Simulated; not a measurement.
## Wannier-function calculation, with input and output: TiO$_{2}$

System: TiO$_{2}$ (P4₂/mnm, 6 atoms in the cell).
Method: maximally localised Wannier functions of r2SCAN bands, plane waves, PAW, no spin polarisation.

The structure derives from an entry of the Crystallography Open Database. The geometry comes from this level: r2SCAN. It belongs to a series of runs on one base structure; here: metal d. Figures and captions count atoms from 1; the log counts them from 0 in places.

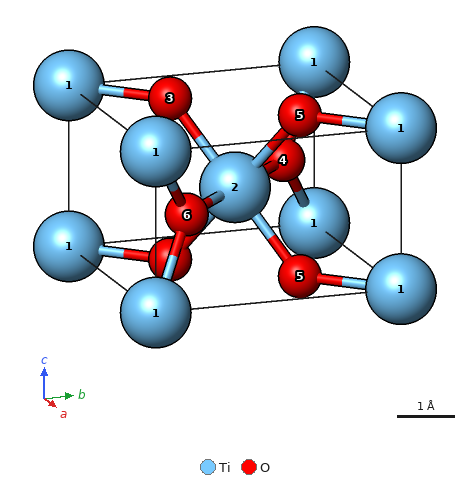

Figure 1. The structure (ball-and-stick view of the cell of the calculation, seen slightly off an axis; atoms are numbered from 1 in the order of the input). Near neighbours in the crystal (not all of them lie inside the picture): Ti has 6 O at 1.95 to 1.98 Å; O has 3 Ti at 1.95 to 1.98 Å.

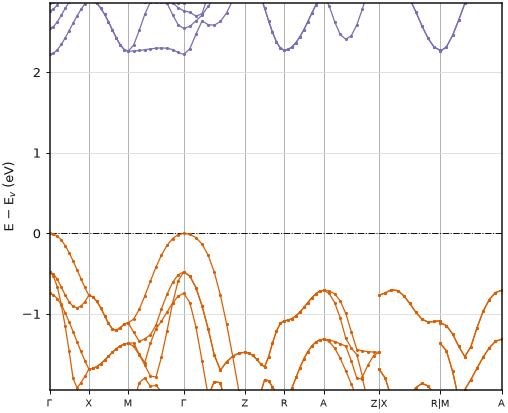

Figure 2. Band structure along Γ–X–M–Γ–Z–R–A–Z|X–R|M–A, with energies from the valence-band top. There is a gap of 2.22 eV on this path, direct, at Γ.

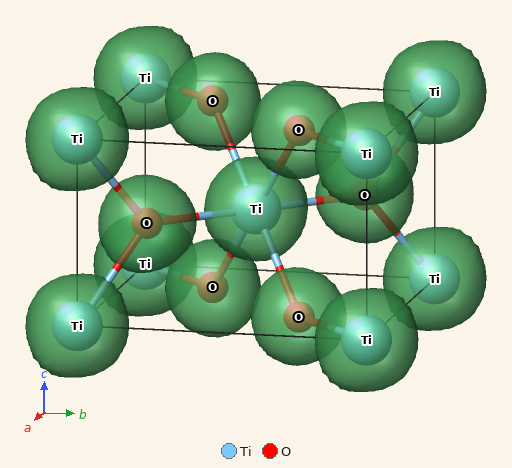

Figure 3. Isosurface of the valence pseudo-density at 1 e/Å³ (green), seen slightly off an axis. Sticks mark near contacts. The outline is the cell set on symmetry axes. At this value the density breaks into separate islands; it holds about 70 % of the electrons treated as valence (semicore included). It is pinched off along the Ti–O (1.95 Å) contacts. On the grid the lowest density along these lines, outside the cores, is 0.73 e/Å³ (Ti–O, 1.95 Å). The plotted fields are those of the smooth pseudo-waves, so they aren't physical inside the PAW spheres.

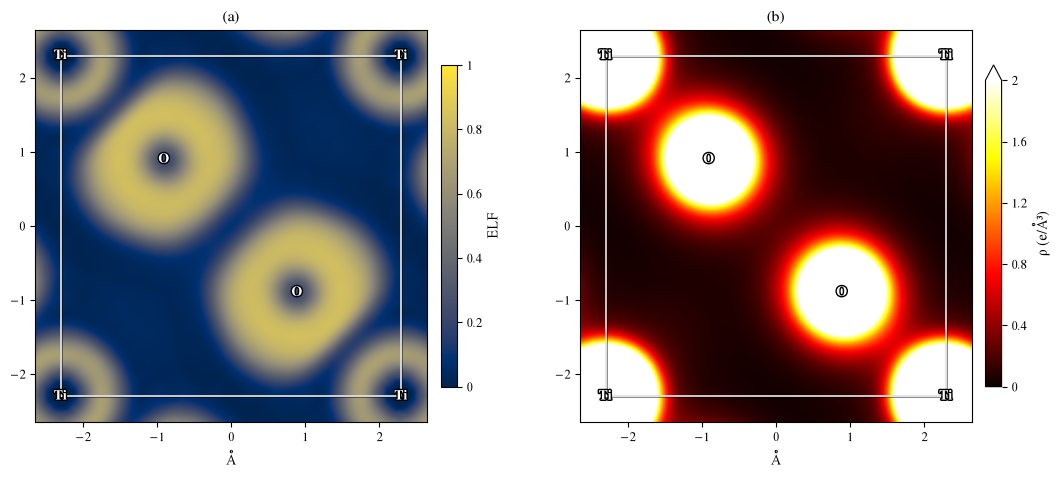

Figure 4. (a) ELF; (b) valence pseudo-density on the (001) plane of the conventional cell. The section cuts through Ti and O sites. Away from the nuclei the density in this plane falls to 0.03 e/Å³ at its lowest. The strong features right at Ti lie inside the PAW spheres (semicore, d or f shells) and say nothing about bonding.

The input that produced these results follows, with the program's output.

### Input
```yaml
crystal:
  lattice:
    - [4.5968460591, 0.0, 0.0]
    - [0.0, 4.5968460591, 0.0]
    - [0.0, 0.0, 2.9535014566]
  atoms:
    - { symbol: Ti, position: [0.0, 0.0, 0.0] }
    - { symbol: Ti, position: [0.5, 0.5, 0.5] }
    - { symbol: O, position: [0.3046430035, 0.3046430035, 0.0] }
    - { symbol: O, position: [0.1953569965, 0.8046430035, 0.5] }
    - { symbol: O, position: [0.6953569965, 0.6953569965, 0.0] }
    - { symbol: O, position: [0.8046430035, 0.1953569965, 0.5] }
kpoints:
  mp_grid: { grid: [4, 4, 6] }
  band_path:
    path:
      - [[0.0, 0.0, 0.0], [0.0, 0.5, 0.0], [0.5, 0.5, 0.0], [0.0, 0.0, 0.0], [0.0, 0.0, 0.5], [0.0, 0.5, 0.5], [0.5, 0.5, 0.5], [0.0, 0.0, 0.5]]
      - [[0.0, 0.5, 0.0], [0.0, 0.5, 0.5]]
      - [[0.5, 0.5, 0.0], [0.5, 0.5, 0.5]]
    npoints: 10
hamiltonian:
  xc: r2scan
scf:
  occupations: { method: fixed }
  n_extra_bands: 6
output:
  forces: false
  stress: false
  eigenvalues: true
  wannier:
    kmesh: [4, 4, 6]
    projections: [{ species: Ti, l: d, shell: 3 }]
    minimise: true
    write_hr: true
    conv_tol: 1.0e-08
    max_iter: 3000
  write_density: true
  write_potential: true
  elf: true
  volumetric_format: npy
```

### File wannier.win
```
! dft wannier90 interface
! projections by site (counted from 0) and shell: 0 3D, 1 3D
! states of the run's bands (counted from 1): 25-34
! their least projectability: 0.3752
num_bands = 10
num_wann  = 10
num_iter  = 2000
conv_tol = 1e-8
conv_window = 5
guiding_centres = true
write_hr = true

begin unit_cell_cart
Ang
             4.5968460591                      0.0                      0.0
                      0.0             4.5968460591                      0.0
                      0.0                      0.0             2.9535014566
end unit_cell_cart

begin atoms_frac
Ti                       0.0                      0.0                      0.0
Ti                       0.5                      0.5                      0.5
O               0.3046430035             0.3046430035                      0.0
O               0.1953569965             0.8046430035                      0.5
O               0.6953569965             0.6953569965                      0.0
O               0.8046430035             0.1953569965                      0.5
end atoms_frac

mp_grid = 4 4 6
```

Command:
```bash
dft run input.yaml --threads 4 --pin off --max-ram 5529MiB --backend cpu --events-out ev --progress --plain --runs-dir out
```

### What the program printed
```
scf.n_extra_bands = 6 over 24 filled bands (N_el = 48.0): the run solves 30 bands
Engine: dft, x86_64-unknown-linux-gnu
Pseudopotentials: kind: paw
Pseudopotential: Ti, paw, valence charge 12, recommended cutoff 500 eV (meta_gga), Ti.paw
Pseudopotential: O, paw, valence charge 6, recommended cutoff 500 eV (meta_gga), O.paw
Functional definition: r2SCAN
  parameter k0 = 0.174
  parameter k1 = 0.065
  parameter a1 = 4.9479
  exchange = r2scan_x(k0 = k0, k1 = k1, a1 = a1)
  correlation = r2scan_c
Crystal: 6 atoms, lattice volume = 62.410 Å³
Basis set: ecut = 500 eV, 1559 PW (Γ), exchange–correlation on 144×144×96 points (64 copies of the dense FFT grid, shifted against one another)
Bands: 30, of which v1, the nominal top of the filled ones, is band 24 counted from 1 (23 counted from 0)
Symmetry: 16 space group operations
Space group: P42/mnm (ITA 136), of the structure as read, at distance tolerance 4.0e-5 Å
k-points: 24 of 96
Non-local potential: Ti, projectors of the file, l = 0: 3, l = 1: 2, l = 2: 3, l = 3: 1
Non-local potential: O, projectors of the file, l = 0: 2, l = 1: 2, l = 2: 1
PAW form: soft (Blöchl's): semilocal exchange-correlation on the pseudo side does not see the compensation charge
PAW frozen core: Ti, regenerated for the run's functional (the file was generated under x = pbe(κ = 0.804, μ = 0.2195149727645171), c = pbe(β = 0.06672455060314922))
PAW frozen core: O, regenerated for the run's functional (the file was generated under x = pbe(κ = 0.804, μ = 0.2195149727645171), c = pbe(β = 0.06672455060314922))
PAW one-centre angular grid: Ti, 590 points (default); XC on 160 Gauss nodes
PAW one-centre angular grid: O, 302 points (default); XC on 160 Gauss nodes
Initial density: superposition of atomic densities (neutral atoms: chi_scale 0, normalization atom), corrected by the library's trained network
Initial wavefunctions: pseudopotential atomic-orbital guess
Functional: x = r2scan, c = r2scan; τ floored in thin density (d = 2e-4 eV/Å³)
SCF iter   1: F=—  HF=-7292.561801 eV  |F-HF|=—  |Δ(HF+E_count)|=         —  Δρ=2.75e-2  dr2=5.51e-1  dr2_τ=3.86e-1  ethr=1.77e-3  ⟨swp⟩=3.8  Hψ=2683  notcnv=0  defer=60
preconditioner: auto → Resta (q_TF=auto, 2.611 Å⁻¹)  ε∞=7.3  [insulator: Δε(μ)=2.736 eV  Ē_g=10.563 eV  n_scr=18 (ndim 8)  ℏωp=26.6 eV  f_vac=0.017  ε∞_Penn≈7.3]
SCF iter   2: F=—  HF=-7292.582815 eV  |F-HF|=—  |Δ(HF+E_count)|=   2.10e-2  Δρ=1.22e-2  dr2=4.46e-2  dr2_τ=2.82e-2  ethr=1.15e-3  ⟨swp⟩=3.0  Hψ=1580  notcnv=0  defer=37
SCF iter   3: F=—  HF=-7292.577343 eV  |F-HF|=—  |Δ(HF+E_count)|=   5.47e-3  Δρ=4.04e-3  dr2=6.08e-3  dr2_τ=5.39e-4  ethr=9.29e-5  ⟨swp⟩=2.0  Hψ=1123  notcnv=0  defer=88
SCF iter   4: F=—  HF=-7292.577136 eV  |F-HF|=—  |Δ(HF+E_count)|=   2.07e-4  Δρ=1.16e-3  dr2=4.19e-4  dr2_τ=1.05e-4  ethr=1.27e-5  ⟨swp⟩=2.0  Hψ=1012  notcnv=0  defer=96
SCF iter   5: F=—  HF=-7292.577206 eV  |F-HF|=—  |Δ(HF+E_count)|=   7.00e-5  Δρ=1.83e-4  dr2=2.33e-5  dr2_τ=1.49e-6  ethr=8.72e-7  ⟨swp⟩=2.1  Hψ=1049  notcnv=0  defer=96
SCF iter   6: F=—  HF=-7292.577219 eV  |F-HF|=—  |Δ(HF+E_count)|=   1.29e-5  Δρ=5.06e-5  dr2=2.18e-6  dr2_τ=1.10e-7  ethr=4.86e-8  ⟨swp⟩=2.0  Hψ=1285  notcnv=0  defer=37
SCF iter   7: F=—  HF=-7292.577219 eV  |F-HF|=—  |Δ(HF+E_count)|=   1.90e-8  Δρ=2.15e-5  dr2=3.37e-7  dr2_τ=1.64e-8  ethr=4.53e-9  ⟨swp⟩=2.2  Hψ=1010  notcnv=0  defer=37
SCF iter   8: F=-7292.577219 eV  HF=-7292.577219 eV  |F-HF|=2.98e-9  |Δ(HF+E_count)|=   2.92e-8  Δρ=2.81e-6  dr2=5.50e-9  dr2_τ=9.28e-11  ethr=2.08e-10  ⟨swp⟩=7.8  Hψ=2177  notcnv=0
SCF 1 converged in 8 iterations: F = -7292.577219 eV  dr2 = 5.50e-9
  greatest PAW one-centre occupation: 1.000 electrons in one spin orbital (limit 2), on the Ti atom at site 1 (counted from 0), in its partial waves of l = 0
NSCF: frozen V_eff on 93 k-points
NSCF: frozen V_eff on 28 k-points
the Wannier pass solved 28 of the 96 points of its mesh, and has the states at the others by symmetry: states obtained by the crystal's operations at points that were solved too leave a residual of 3.61e-13 eV (read by the count's bands and the next), within 6.67e-6 eV
NSCF: frozen V_eff on 28 k-points
the Wannier pass solved 28 of the 96 points of its mesh, and has the states at the others by symmetry: states obtained by the crystal's operations at points that were solved too leave a residual of 4.01e-13 eV (read by the count's bands and the next), within 6.67e-6 eV
SCF converged after 8 iterations
Free energy (F): -7292.577219 eV
Harris-Foulkes:  -7292.577219 eV  (|F-HF|=2.98e-9)
Internal energy: -7292.577219 eV  (E = F + TS)
E sigma→0 (E₀):  -7292.577219 eV
Fermi energy:    8.807809 eV
--- Per-component energies (eV) ---
  E_band       = -440.813600
  E_kinetic    = 1251.147335
  E_local      = -3079.131275  (includes V_loc(G=0)·N_el)
  E_nonlocal   = 191.763503
  E_hartree    = 1170.443537
  E_xc         = -482.939375
  E_vxc        = -693.271854  (∫ρ·V_xc dr)
  E_paw        = -2747.307931  (= ΣΔE_a)
  E_vpaw       = -497.807979  (= ΣTr[D̂ρ^β])
  E_aug_tail   = 0.004759  (compensation charges beyond the density's cutoff)
  E_vtau       = 45.594742  (kinetic-family band-sum trace: ∫τ·v_τ [+ j·A + Jᵃ·Aᵃ] dr)
  E_ewald      = -3595.923094
  E_core_change = -0.634678  (= ΣΔE_core)
  E_smearing   = -0.000000  (= −TS)
  E_closure    = 0.000000  (closes the sum)
  Σ components = -7292.577219   (vs F -7292.577219, Δ=0.00e0)
--- Band table (eV; the first three rows and the last of 24) ---
  k-point 0: bands = ["-50.3503", "-50.3328", "-25.6029", "-25.6029", "-25.4249", "-25.4249", "-25.3772", "-25.3417", "-10.4396", "-9.2903", "-8.5314", "-8.5314", "2.9390", "3.3155", "3.8060", "4.8581", "4.8581", "6.1749", "6.1749", "6.7528", "8.0631", "8.3301", "8.3301", "8.8078", "11.0283", "11.3516", "11.5699", "11.6680", "11.6680", "13.5287"]
  k-point 1: bands = ["-50.3389", "-50.3237", "-25.5708", "-25.5708", "-25.4941", "-25.4649", "-25.4200", "-25.4200", "-10.1558", "-9.1325", "-8.6674", "-8.6674", "3.3313", "3.6091", "4.1315", "4.6304", "4.6304", "6.0031", "6.6589", "6.6589", "7.0728", "7.8171", "7.8171", "8.6359", "11.4256", "11.5644", "11.5995", "11.9858", "11.9858", "13.5239"]
  k-point 2: bands = ["-50.3151", "-50.3063", "-25.7199", "-25.7047", "-25.5000", "-25.5000", "-25.4158", "-25.4158", "-9.5103", "-8.9373", "-8.9373", "-8.8824", "4.1302", "4.1571", "4.6860", "4.6860", "4.9428", "5.0592", "5.6526", "6.7261", "6.7261", "7.1841", "7.1841", "7.8109", "11.5025", "11.9033", "12.3392", "12.5675", "12.5675", "12.9072"]
  k-point 23: bands = ["-50.3003", "-50.3003", "-25.8246", "-25.8246", "-25.4523", "-25.4523", "-25.4293", "-25.4293", "-9.1604", "-9.1604", "-8.8578", "-8.8578", "4.0060", "4.0060", "4.1423", "4.1423", "5.1645", "5.1645", "5.9748", "5.9748", "7.4955", "7.4955", "8.1018", "8.1018", "11.7502", "11.7502", "12.3823", "12.3823", "12.4182", "12.4182"]
Wannier search: line search 1 of at most 3000: gauge-dependent spread (as the search counts it) 0.2132688 Å², largest recent change 4.8e-2 Å² and fall left 4.7e-5 Å² against conv_tol 1.0e-8 Å², 0 stops escaped
```

### File rho_z.tsv
```
# z_ang	rho[e/angstrom^3]
# format = dft-planar-average/11
# lattice	4.596846059	0.000000000	0.000000000
# lattice	0.000000000	4.596846059	0.000000000
# lattice	0.000000000	0.000000000	2.953501457
# sites	6
# site	22	0.000000000	0.000000000	0.000000000
# site	22	2.298423030	2.298423030	1.476750728
# site	8	1.400396990	1.400396990	0.000000000
# site	8	0.898026039	3.698820020	1.476750728
# site	8	3.196449069	3.196449069	0.000000000
# site	8	3.698820020	0.898026039	1.476750728
0.000000	1.170881e0
0.123063	1.118428e0
0.246125	9.712199e-1
0.369188	7.660690e-1
0.492250	5.638734e-1
0.615313	4.228105e-1
0.738375	3.735461e-1
0.861438	4.228105e-1
0.984500	5.638734e-1
1.107563	7.660690e-1
1.230626	9.712199e-1
1.353688	1.118428e0
1.476751	1.170881e0
1.599813	1.118428e0
1.722876	9.712199e-1
1.845938	7.660690e-1
1.969001	5.638734e-1
2.092064	4.228105e-1
2.215126	3.735461e-1
2.338189	4.228105e-1
2.461251	5.638734e-1
2.584314	7.660690e-1
2.707376	9.712199e-1
2.830439	1.118428e0
```

### File v_z.tsv
```
# z_ang	v_es[eV]	v_tot[eV]
# format = dft-planar-average/11
# xc	r2scan
# density_cutoff_ev	2000
# datasets	Ti=:simpson_from_first_knot:soft:shift=0	O=:simpson_from_first_knot:soft:shift=0
# lattice	4.596846059	0.000000000	0.000000000
# lattice	0.000000000	4.596846059	0.000000000
# lattice	0.000000000	0.000000000	2.953501457
# sites	6
# site	22	0.000000000	0.000000000	0.000000000
# site	22	2.298423030	2.298423030	1.476750728
# site	8	1.400396990	1.400396990	0.000000000
# site	8	0.898026039	3.698820020	1.476750728
# site	8	3.196449069	3.196449069	0.000000000
# site	8	3.698820020	0.898026039	1.476750728
0.000000	2.138239e0	-1.049156e1
0.123063	2.481431e0	-1.010754e1
0.246125	3.436541e0	-8.883939e0
0.369188	4.800225e0	-7.038346e0
0.492250	6.339249e0	-4.961321e0
0.615313	7.747948e0	-3.066564e0
0.738375	8.394013e0	-2.218183e0
0.861438	7.747948e0	-3.066564e0
0.984500	6.339249e0	-4.961321e0
1.107563	4.800225e0	-7.038346e0
1.230626	3.436541e0	-8.883939e0
1.353688	2.481431e0	-1.010754e1
1.476751	2.138239e0	-1.049156e1
1.599813	2.481431e0	-1.010754e1
1.722876	3.436541e0	-8.883939e0
1.845938	4.800225e0	-7.038346e0
1.969001	6.339249e0	-4.961321e0
2.092064	7.747948e0	-3.066564e0
2.215126	8.394013e0	-2.218183e0
2.338189	7.747948e0	-3.066564e0
2.461251	6.339249e0	-4.961321e0
2.584314	4.800225e0	-7.038346e0
2.707376	3.436541e0	-8.883939e0
2.830439	2.481431e0	-1.010754e1
```

### File wannier.spreads.toml
```
omega_i_ang2 = 14.49911552082731
omega_d_ang2 = 0.0000000000000000014372372922637802
omega_od_ang2 = 0.20530169681811228
omega_total_ang2 = 14.704417217645423
least_projectability = 0.3751682497212454
b_vectors_match_mmn = true
n_iter = 21
converged = true
rejected_fitted_steps = 2

[[wannier]]
r = [-0.00000000004941566940008871, 0.00000000005572719144904356, 0.00000000008490572481060661]
spread = 1.2573632228981455

[[wannier]]
r = [2.298423029565894, 2.2984230295184958, 1.4767507282902614]
spread = 1.2573632237061094

[[wannier]]
r = [2.2984230295536774, 2.2984230294935823, 1.4767507283137697]
spread = 1.3618682946926395

[[wannier]]
r = [0.00000000003931805579378896, -0.0000000000013693994919179308, 0.00000000003181266999259246]
spread = 1.3618682951795904

[[wannier]]
r = [2.298423029476373, 2.298423029515141, 1.476750728297158]
spread = 1.374172806105868

[[wannier]]
r = [0.00000000003624331042298954, -0.000000000022974313805474586, -0.000000000014530906807657434]
spread = 1.3741728067102117

[[wannier]]
r = [2.298423029563727, 2.298423029515007, 1.4767507283228414]
spread = 1.591539111095134

[[wannier]]
r = [0.000000000035187371004696574, -0.00000000004104231366953582, 0.0000000000009707384360072163]
spread = 1.5915391128368754

[[wannier]]
r = [2.298423029542774, 2.2984230295654844, 1.4767507283043522]
spread = 1.7672651720592452

[[wannier]]
r = [-0.000000000047619525823364056, 0.000000000015730853233000902, -0.000000000049054150370899915]
spread = 1.767265172361355

[[curvature_check]]
after_line_search = 10
omega_tilde_before_ang2 = 0.21185817895686304
krylov_steps = 36
lowest_ritz_value_ang2 = -0.01311404450396373
residual_ang2 = 2.381314233761667e-18
settled = true
first_negative_step = 4
curvature_along_ang2 = -0.013113368985503429
angle_rad = 0.8896541099815741
omega_tilde_after_ang2 = 0.2086076514333549
outcome = "escaped"

[[curvature_check]]
after_line_search = 21
omega_tilde_before_ang2 = 0.20530169681811228
krylov_steps = 25
lowest_ritz_value_ang2 = 0.008636237517314082
residual_ang2 = 6.849966406850534e-11
settled = true
outcome = "no-negative-curvature"
```

### Summary

| quantity | value |
| --- | --- |
| outcome | converged |
| space group (tolerance 0.01 Å) | P4₂/mnm (136) |
| electrons treated | 48 |
| free energy | −7292.5772 eV |
| total spread of the Wannier functions | 14.704 Å² |
| Fermi energy | 8.808 eV |
| gap on the k-point mesh | 2.22 eV |
| hardware | 4 threads of Intel Xeon @ 2.90GHz (Ice Lake), 64 GiB of memory available, shared host |
| wall time | 6.4 s (CPU time 20 s) |
| peak memory | 0.56 GiB |
